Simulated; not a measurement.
## Run report: ZrS, geometry relaxation (part 3 of 3)

The same run, continued: ZrS (16 atoms in the cell); DFT PBE, scalar-relativistic, plane waves, PAW, no spin polarisation; cutoff 420 eV, 1×1×15 k-mesh, Gaussian smearing of 0.05 eV. The structure derives from an entry of the Crystallography Open Database. It belongs to a series of runs on one base structure; here: wire along [1 1 0], 16 atoms a period.

Geometry of the input (Å; fractional positions):
```
16.4000  0.0000  0.0000
0.0000  17.1000  0.0000
0.0000  0.0000  3.6971
Zr 0.6127  0.5764  0.0000
Zr 0.6127  0.2707  0.0000
S  0.2746  0.5764  0.5000
S  0.7254  0.5764  0.5000
S  0.7254  0.2707  0.5000
Zr 0.5000  0.7293  0.5000
Zr 0.5000  0.4236  0.5000
S  0.3873  0.4236  0.0000
Zr 0.2746  0.4236  0.5000
Zr 0.7254  0.4236  0.5000
S  0.6127  0.7293  0.0000
S  0.6127  0.4236  0.0000
Zr 0.3873  0.5764  0.0000
Zr 0.3873  0.2707  0.0000
S  0.5000  0.5764  0.5000
S  0.5000  0.2707  0.5000
```

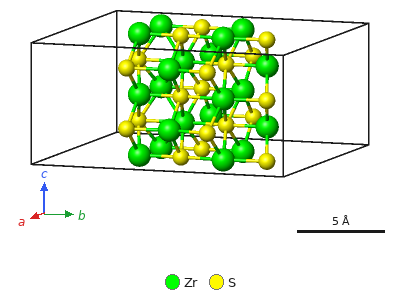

**Figure 1.** The geometry at step 10 of the log (ball-and-stick view of the 2 repeat of the cell, with the vacuum cut short, seen slightly off an axis).

**Trajectory as extended XYZ, continued**
```
16
Lattice="16.4000 0.0000 0.0000 0.0000 17.1000 0.0000 0.0000 0.0000 3.6115" Properties=species:S:1:pos:R:3:forces:R:3 step=5 energy=-40702.49414 pressure_GPa=-0.05
Zr   10.1354    9.9889    0.0000    0.0037   0.0220   0.0000
Zr    9.9754    4.8663    0.0000    0.0144   0.0986   0.0000
S     4.5561    9.8903    1.8058    0.0343  -0.0336   0.0000
S    12.0085    9.7774    1.8058   -0.0441   0.0464   0.0000
S    11.8249    4.7355    1.8058   -0.0228  -0.0248   0.0000
Zr    8.3153   12.1093    1.8058    0.0308   0.0507   0.0000
Zr    8.1391    7.0868    1.8058   -0.0501  -0.1559   0.0000
S     6.2987    7.3326    0.0000   -0.0232  -0.0042   0.0000
Zr    4.6699    7.3537    1.8058    0.0509  -0.0476   0.0000
Zr   11.5505    7.2720    1.8058   -0.0406  -0.0240   0.0000
S     9.9523   12.6082    0.0000   -0.0321   0.0046   0.0000
S     9.9304    7.3662    0.0000    0.0392  -0.0432   0.0000
Zr    6.3822    9.8370    0.0000    0.0085   0.0743   0.0000
Zr    6.5536    4.9226    0.0000   -0.0444  -0.0154   0.0000
S     8.2614    9.6562    1.8058    0.0836   0.0187   0.0000
S     8.1921    4.1543    1.8058   -0.0082   0.0334   0.0000
16
Lattice="16.4000 0.0000 0.0000 0.0000 17.1000 0.0000 0.0000 0.0000 3.6068" Properties=species:S:1:pos:R:3:forces:R:3 step=6 energy=-40702.50220 pressure_GPa=-0.01
Zr   10.1470   10.0070    0.0000   -0.0177   0.0056   0.0000
Zr    9.9597    4.8790    0.0000    0.0039  -0.0384   0.0000
S     4.5729    9.8768    1.8034   -0.0001   0.0099   0.0000
S    12.0143    9.7887    1.8034   -0.0041  -0.0048   0.0000
S    11.8126    4.7441    1.8034   -0.0214  -0.0260   0.0000
Zr    8.3265   12.1023    1.8034   -0.0074   0.0637   0.0000
Zr    8.1333    7.0610    1.8034   -0.0735  -0.1945   0.0000
S     6.2993    7.3311    0.0000    0.0102   0.0302   0.0000
Zr    4.6734    7.3371    1.8034    0.0427  -0.0179   0.0000
Zr   11.5456    7.2778    1.8034    0.0226   0.0151   0.0000
S     9.9544   12.6289    0.0000   -0.0097  -0.0100   0.0000
S     9.9240    7.3746    0.0000    0.0172   0.0315   0.0000
Zr    6.4001    9.8448    0.0000   -0.0190   0.0204   0.0000
Zr    6.5263    4.9152    0.0000   -0.0188   0.0068   0.0000
S     8.2834    9.6427    1.8034    0.0317   0.0358   0.0000
S     8.1729    4.1460    1.8034    0.0428   0.0730   0.0000
16
Lattice="16.4000 0.0000 0.0000 0.0000 17.1000 0.0000 0.0000 0.0000 3.5956" Properties=species:S:1:pos:R:3:forces:R:3 step=7 energy=-40702.51771 pressure_GPa=0.05
Zr   10.1555   10.0258    0.0000   -0.0577   0.0814   0.0000
Zr    9.9541    4.8810    0.0000    0.0064  -0.1380   0.0000
S     4.5854    9.8743    1.7978   -0.0406   0.0212   0.0000
S    12.0187    9.7928    1.7978    0.0453  -0.0603   0.0000
S    11.8095    4.7393    1.7978    0.0056  -0.0310   0.0000
Zr    8.3197   12.0981    1.7978   -0.0587   0.0295   0.0000
Zr    8.1243    7.0048    1.7978   -0.0692  -0.2708   0.0000
S     6.3069    7.3443    0.0000    0.0147   0.0791   0.0000
Zr    4.6812    7.3280    1.7978    0.0173   0.0298   0.0000
Zr   11.5538    7.2736    1.7978    0.0660   0.0688   0.0000
S     9.9408   12.6507    0.0000    0.0490  -0.0360   0.0000
S     9.9217    7.3769    0.0000   -0.0284   0.1201   0.0000
Zr    6.4155    9.8723    0.0000   -0.0428  -0.0103   0.0000
Zr    6.4951    4.9172    0.0000   -0.0249   0.0001   0.0000
S     8.3052    9.6232    1.7978    0.0470   0.0476   0.0000
S     8.1582    4.1550    1.7978    0.0707   0.0696   0.0000
16
Lattice="16.4000 0.0000 0.0000 0.0000 17.1000 0.0000 0.0000 0.0000 3.5806" Properties=species:S:1:pos:R:3:forces:R:3 step=8 energy=-40702.53934 pressure_GPa=0.07
Zr   10.1676   10.0555    0.0000   -0.0553   0.0858   0.0000
Zr    9.9521    4.8799    0.0000    0.0186  -0.2279   0.0000
S     4.5866    9.8823    1.7903   -0.0408   0.0030   0.0000
S    12.0326    9.7948    1.7903    0.0464  -0.0899   0.0000
S    11.8161    4.7406    1.7903    0.0014  -0.0204   0.0000
Zr    8.3156   12.0835    1.7903   -0.1076   0.0555   0.0000
Zr    8.1113    6.9321    1.7903   -0.1105  -0.1648   0.0000
S     6.3108    7.3619    0.0000    0.0563   0.1077   0.0000
Zr    4.6810    7.3306    1.7903    0.0121   0.0639   0.0000
Zr   11.5616    7.2729    1.7903    0.0853   0.1019   0.0000
S     9.9332   12.6773    0.0000    0.0739  -0.0691   0.0000
S     9.9134    7.3852    0.0000   -0.0558   0.1102   0.0000
Zr    6.4246    9.9033    0.0000   -0.0400  -0.0231   0.0000
Zr    6.4636    4.9184    0.0000   -0.0080  -0.0517   0.0000
S     8.3299    9.5925    1.7903    0.0420   0.0996   0.0000
S     8.1457    4.1464    1.7903    0.0818   0.0195   0.0000
16
Lattice="16.4000 0.0000 0.0000 0.0000 17.1000 0.0000 0.0000 0.0000 3.5334" Properties=species:S:1:pos:R:3:forces:R:3 step=9 energy=-40702.49119 pressure_GPa=0.08 accepted=F
Zr   10.1974   10.1367    0.0000    0.0390  -0.0539   0.0000
Zr    9.9722    4.8386    0.0000    0.1033  -0.1969   0.0000
S     4.5705    9.9220    1.7667    0.0134  -0.0155   0.0000
S    12.0745    9.7781    1.7667   -0.0200  -0.0485   0.0000
S    11.8602    4.7304    1.7667   -0.0479   0.0659   0.0000
Zr    8.2615   12.0769    1.7667   -0.0637   0.1051   0.0000
Zr    8.0648    6.7393    1.7667    0.0870   0.9075   0.0000
S     6.3264    7.4219    0.0000    0.2652   0.1593   0.0000
Zr    4.6779    7.3657    1.7667   -0.0587   0.0166   0.0000
Zr   11.5891    7.2623    1.7667    0.0271   0.1254   0.0000
S     9.9008   12.7329    0.0000    0.0805  -0.1828   0.0000
S     9.8847    7.3914    0.0000   -0.1001  -0.1778   0.0000
Zr    6.4347   10.0004    0.0000   -0.0727  -0.2645   0.0000
Zr    6.4041    4.9180    0.0000   -0.1366  -0.3807   0.0000
S     8.3901    9.5409    1.7667   -0.0617   0.3605   0.0000
S     8.1366    4.1015    1.7667   -0.0540  -0.4197   0.0000
16
Lattice="16.4000 0.0000 0.0000 0.0000 17.1000 0.0000 0.0000 0.0000 3.5581" Properties=species:S:1:pos:R:3:forces:R:3 step=10 energy=-40702.56052 pressure_GPa=-0.06
Zr   10.1756   10.0885    0.0000   -0.0164   0.0233   0.0000
Zr    9.9721    4.8460    0.0000   -0.0140   0.0011   0.0000
S     4.5561    9.9002    1.7791    0.0306  -0.0326   0.0000
S    12.0529    9.7831    1.7791   -0.0033  -0.0307   0.0000
S    11.8448    4.7324    1.7791   -0.0026   0.0234   0.0000
Zr    8.2848   12.1096    1.7791   -0.0926  -0.0666   0.0000
Zr    8.0961    6.8696    1.7791   -0.0377  -0.0285   0.0000
S     6.3217    7.3801    0.0000    0.0621   0.0566   0.0000
Zr    4.6805    7.3506    1.7791   -0.0159   0.0101   0.0000
Zr   11.5814    7.2711    1.7791    0.0126   0.0318   0.0000
S     9.9313   12.6890    0.0000    0.0497  -0.0672   0.0000
S     9.9059    7.3818    0.0000   -0.0511  -0.0177   0.0000
Zr    6.4074    9.9298    0.0000    0.0008   0.0316   0.0000
Zr    6.4408    4.9042    0.0000    0.0696   0.0372   0.0000
S     8.3439    9.6035    1.7791    0.0211   0.0494   0.0000
S     8.1504    4.1178    1.7791   -0.0128  -0.0211   0.0000
16
Lattice="16.4000 0.0000 0.0000 0.0000 17.1000 0.0000 0.0000 0.0000 3.5442" Properties=species:S:1:pos:R:3:forces:R:3 step=11 energy=-40702.56222 pressure_GPa=0.02
Zr   10.1824   10.0951    0.0000   -0.0599  -0.0202   0.0000
Zr    9.9831    4.8305    0.0000   -0.0296  -0.0457   0.0000
S     4.5461    9.8867    1.7721    0.0281  -0.0033   0.0000
S    12.0563    9.7732    1.7721    0.0477   0.0561   0.0000
S    11.8624    4.7468    1.7721   -0.0032   0.0188   0.0000
Zr    8.2486   12.1162    1.7721   -0.0037  -0.0877   0.0000
Zr    8.0940    6.8394    1.7721   -0.0749  -0.0855   0.0000
S     6.3519    7.4324    0.0000   -0.1353  -0.0246   0.0000
Zr    4.6880    7.3323    1.7721    0.1362   0.0432   0.0000
Zr   11.5694    7.2807    1.7721    0.0229  -0.0590   0.0000
S     9.9353   12.6627    0.0000    0.0259  -0.0274   0.0000
S     9.8754    7.3600    0.0000    0.1686   0.1221   0.0000
Zr    6.4076    9.9866    0.0000   -0.0897  -0.0052   0.0000
Zr    6.4409    4.9245    0.0000    0.0114  -0.0651   0.0000
S     8.3523    9.6008    1.7721    0.0067   0.1497   0.0000
S     8.1520    4.0894    1.7721   -0.0513   0.0339   0.0000
16
Lattice="16.4000 0.0000 0.0000 0.0000 17.1000 0.0000 0.0000 0.0000 3.5462" Properties=species:S:1:pos:R:3:forces:R:3 step=12 energy=-40702.56860 pressure_GPa=0.03
Zr   10.1783   10.0916    0.0000    0.0348  -0.0366   0.0000
Zr    9.9733    4.8334    0.0000    0.0027   0.0186   0.0000
S     4.5502    9.8960    1.7731   -0.0197   0.0044   0.0000
S    12.0618    9.7823    1.7731   -0.0073   0.0171   0.0000
S    11.8534    4.7466    1.7731    0.0086  -0.0013   0.0000
Zr    8.2456   12.1057    1.7731   -0.0225   0.0306   0.0000
Zr    8.0936    6.8362    1.7731   -0.0070   0.0016   0.0000
S     6.3471    7.4181    0.0000   -0.0060   0.0148   0.0000
Zr    4.6968    7.3481    1.7731   -0.0041  -0.0176   0.0000
Zr   11.5853    7.2815    1.7731   -0.0002   0.0016   0.0000
S     9.9277   12.6580    0.0000    0.0195  -0.0104   0.0000
S     9.8944    7.3726    0.0000    0.0253  -0.0039   0.0000
Zr    6.4024    9.9736    0.0000   -0.0141  -0.0083   0.0000
Zr    6.4413    4.9157    0.0000   -0.0141  -0.0114   0.0000
S     8.3494    9.6056    1.7731    0.0132   0.0128   0.0000
S     8.1451    4.0923    1.7731   -0.0086  -0.0121   0.0000
16
Lattice="16.4000 0.0000 0.0000 0.0000 17.1000 0.0000 0.0000 0.0000 3.5460" Properties=species:S:1:pos:R:3:forces:R:3 step=13 energy=-40702.56509 pressure_GPa=0.01 accepted=F
Zr   10.1872   10.0640    0.0000   -0.0787   0.0316   0.0000
Zr    9.9764    4.8415    0.0000    0.0131   0.0056   0.0000
S     4.5245    9.8733    1.7730    0.0068   0.0158   0.0000
S    12.0643    9.7774    1.7730    0.0127   0.0300   0.0000
S    11.8549    4.7378    1.7730   -0.0039   0.0002   0.0000
Zr    8.2473   12.1236    1.7730   -0.0237  -0.0015   0.0000
Zr    8.0834    6.8364    1.7730    0.1754  -0.0186   0.0000
S     6.3634    7.4408    0.0000   -0.0563  -0.0098   0.0000
Zr    4.7183    7.3236    1.7730   -0.0840  -0.0068   0.0000
Zr   11.5957    7.2738    1.7730   -0.0265   0.0289   0.0000
S     9.9400   12.6412    0.0000    0.0272  -0.0454   0.0000
S     9.8993    7.3758    0.0000   -0.0335  -0.0008   0.0000
Zr    6.3779   10.0012    0.0000    0.0027   0.0152   0.0000
Zr    6.4422    4.9202    0.0000   -0.0235   0.0257   0.0000
S     8.3221    9.6312    1.7730    0.1062  -0.0610   0.0000
S     8.1487    4.0953    1.7730   -0.0141  -0.0089   0.0000
16
Lattice="16.4000 0.0000 0.0000 0.0000 17.1000 0.0000 0.0000 0.0000 3.5447" Properties=species:S:1:pos:R:3:forces:R:3 step=14 energy=-40702.56973 pressure_GPa=-0.01
Zr   10.1884   10.0791    0.0000   -0.0048  -0.0057   0.0000
Zr    9.9715    4.8382    0.0000    0.0057   0.0033   0.0000
S     4.5384    9.8841    1.7724    0.0031   0.0096   0.0000
S    12.0712    9.7898    1.7724   -0.0010  -0.0055   0.0000
S    11.8533    4.7523    1.7724    0.0005  -0.0035   0.0000
Zr    8.2453   12.1131    1.7724   -0.0063  -0.0194   0.0000
Zr    8.0915    6.8328    1.7724    0.0050   0.0020   0.0000
S     6.3480    7.4244    0.0000    0.0040   0.0039   0.0000
Zr    4.6969    7.3340    1.7724    0.0010   0.0007   0.0000
Zr   11.5912    7.2883    1.7724   -0.0033   0.0098   0.0000
S     9.9385   12.6442    0.0000    0.0024  -0.0025   0.0000
S     9.8973    7.3747    0.0000   -0.0045  -0.0004   0.0000
Zr    6.3933    9.9816    0.0000   -0.0057   0.0003   0.0000
Zr    6.4332    4.9148    0.0000    0.0009   0.0146   0.0000
S     8.3476    9.6146    1.7724   -0.0041   0.0024   0.0000
S     8.1401    4.0910    1.7724    0.0069  -0.0095   0.0000
16
Lattice="16.4000 0.0000 0.0000 0.0000 17.1000 0.0000 0.0000 0.0000 3.5447" Properties=species:S:1:pos:R:3:forces:R:3 step=15 energy=-40702.56829 pressure_GPa=-0.01
Zr   10.1884   10.0791    0.0000   -0.0047  -0.0056   0.0000
Zr    9.9715    4.8382    0.0000    0.0057   0.0032   0.0000
S     4.5384    9.8841    1.7724    0.0029   0.0097   0.0000
S    12.0712    9.7898    1.7724   -0.0008  -0.0055   0.0000
S    11.8533    4.7523    1.7724    0.0006  -0.0036   0.0000
Zr    8.2453   12.1131    1.7724   -0.0064  -0.0194   0.0000
Zr    8.0915    6.8328    1.7724    0.0050   0.0019   0.0000
S     6.3480    7.4244    0.0000    0.0040   0.0040   0.0000
Zr    4.6969    7.3340    1.7724    0.0007   0.0006   0.0000
Zr   11.5912    7.2883    1.7724   -0.0030   0.0098   0.0000
S     9.9385   12.6442    0.0000    0.0026  -0.0024   0.0000
S     9.8973    7.3747    0.0000   -0.0045  -0.0003   0.0000
Zr    6.3933    9.9816    0.0000   -0.0056   0.0003   0.0000
Zr    6.4332    4.9148    0.0000    0.0008   0.0146   0.0000
S     8.3476    9.6146    1.7724   -0.0041   0.0023   0.0000
S     8.1401    4.0910    1.7724    0.0069  -0.0096   0.0000
```

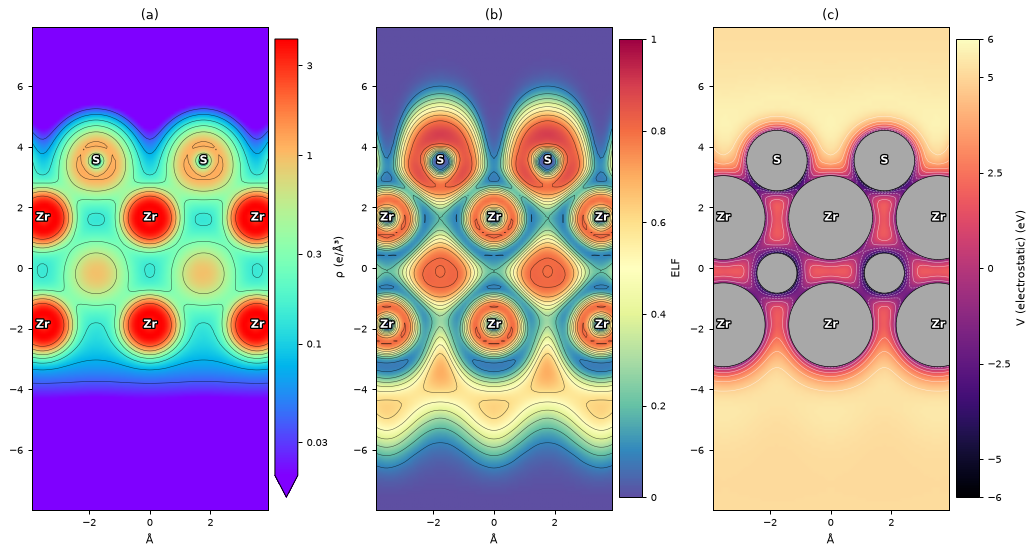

**Figure 2.** (a) valence charge density (pseudo); (b) electron localisation function; (c) electrostatic potential energy of an electron on the (010) plane of the calculation cell, a cut from vacuum to vacuum. Grey discs, where drawn, cover atomic cores. Atoms in the plane: Zr and S. Zr–S (2.59 Å): the density is about 0.41 e/Å³ at the midpoint; the ELF is about 0.35 at the midpoint; no shared pair; the contact is polar. The density dies away to nearly zero in the vacuum. The strong features right at Zr lie inside the PAW spheres (semicore, d or f shells) and say nothing about bonding. In a PAW calculation such maps are meaningful between the atoms, not at the nuclei.

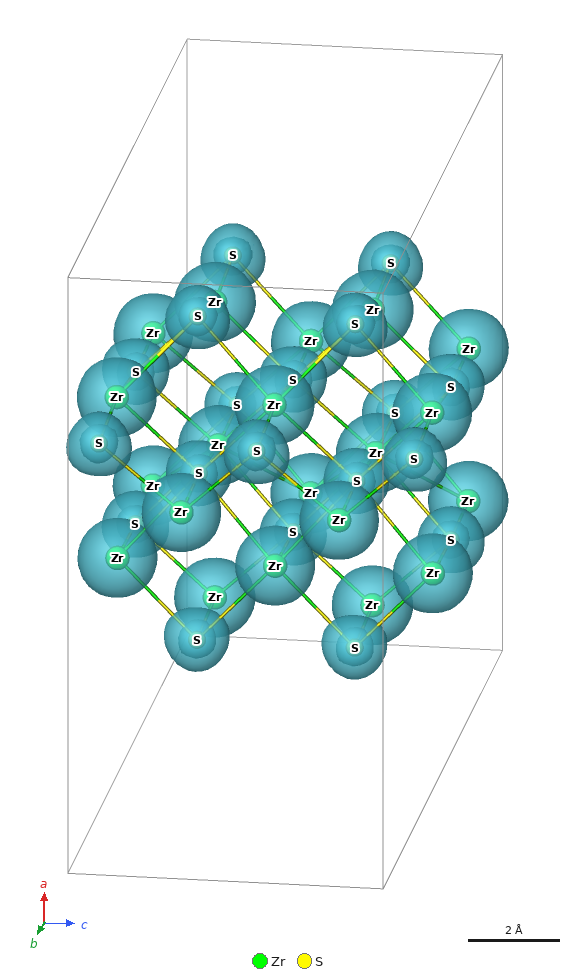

**Figure 3.** Isosurface of the valence electron density at 1 e/Å³ (cyan), seen from the side, at a tilt. Sticks mark near contacts. At this value the density breaks into separate islands; it holds about 45 % of the electrons treated as valence (semicore included). It is pinched off along the Zr–S (2.42 Å), Zr–Zr (3.09 Å), Zr–S (2.50 Å) and Zr–S (2.55 Å) contacts. On the grid the lowest density along these lines, outside the cores, is 0.52 e/Å³ (Zr–S, 2.42 Å), 0.23 e/Å³ (Zr–Zr, 3.09 Å), 0.42 e/Å³ (Zr–S, 2.50 Å) and 0.44 e/Å³ (Zr–S, 2.55 Å).

**Summary**

```csv
quantity,value
outcome,converged
electrons treated,144
free energy,−40702.5683 eV
Fermi energy,1.237 eV
gap on the k-point mesh,none (metallic)
final volume,994.08 Å³
largest force (length of the vector) at the end,0.020 eV/Å
hardware,"4 threads of Intel Xeon @ 2.50GHz (Skylake/Cascade Lake), 189 GiB of memory available, shared host"
wall time,15 min (CPU time 54 min)
peak memory,2.3 GiB
```

**Remarks**

Warnings of the run: the exchange-correlation potential is rough where the density is thin.
